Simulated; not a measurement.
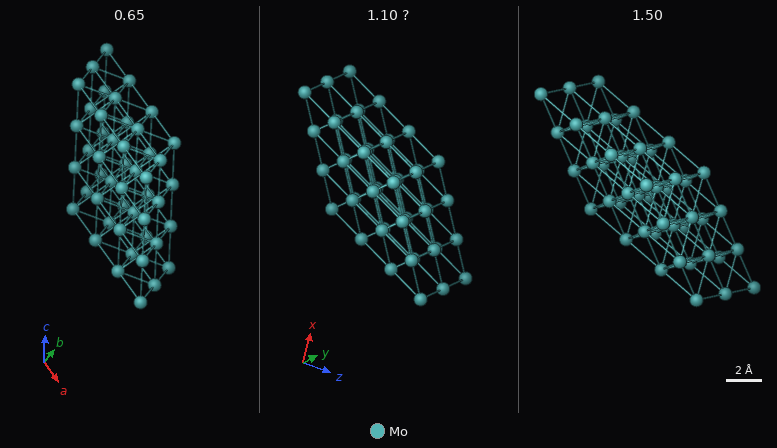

Energy scan for a crystal of Mo (Im-3m), in which the ratio of the cell's length along z to its lengths across, counted as 1 for the reference, is changed at fixed volume (a tetragonal or Bain path), with the atoms kept at their fractional coordinates. x, y and z are the Cartesian axes of the input. The picture is a ball-and-stick view of the cell of the calculation, repeated 3 × 2 × 3 with one cell outlined, seen slightly off an axis.

The calculation used DFT PBEsol, scalar-relativistic, plane waves, PAW. Settings: plane-wave cutoff 420 eV; k-point mesh 24 × 24 × 24; occupations gaussian; smearing width 0.15 eV; no spin polarisation. Energies (free energies at the smearing named) are counted from the cell as listed in its source, which wasn't relaxed.

```
axial ratio over its reference value  E − E(ref) (meV/atom)
                               0.650                    886
                               0.707                    611
                               0.780                    416
                               0.850                    238
                               0.920                     71
                               0.960                     17
                               1.000                      0
                               1.050                     23
                               1.100                      ?
                               1.200                    256
                               1.300                    380
                               1.414                    429
                               1.500                    411
```

**One row is withheld. What is its energy?**

A straight line between the two neighbours gives 101 meV/atom. A cubic through the four nearest rows (1.000, 1.050, 1.200, 1.300) gives, with Lagrange weights, (−0.3333)(0) + (1.0667)(23) + (0.3333)(256) + (−0.0667)(380) = 85 meV/atom. The calculation gives 85 meV/atom, so the cubic is right to the digits shown and the straight line 16 meV/atom too high, as the curve bends upwards here.

The whole profile:

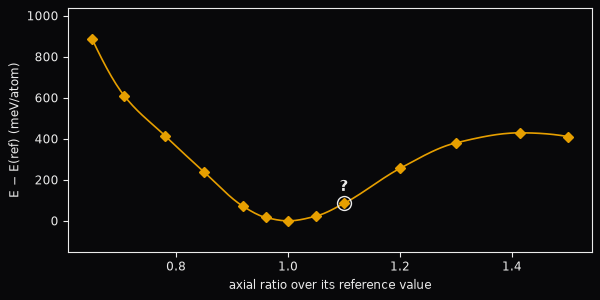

Time and hardware: 13 of the runs behind this (PBEsol single point) took 4 to 16 s of wall time each (median 10 s), on one thread of Arm Neoverse V1. Launch command: `dft run input.yaml --threads 1 --pin off --max-ram 2560MiB --backend cpu --events-out ev --progress --plain --runs-dir out`. The hosts were shared, and the program was a development build.
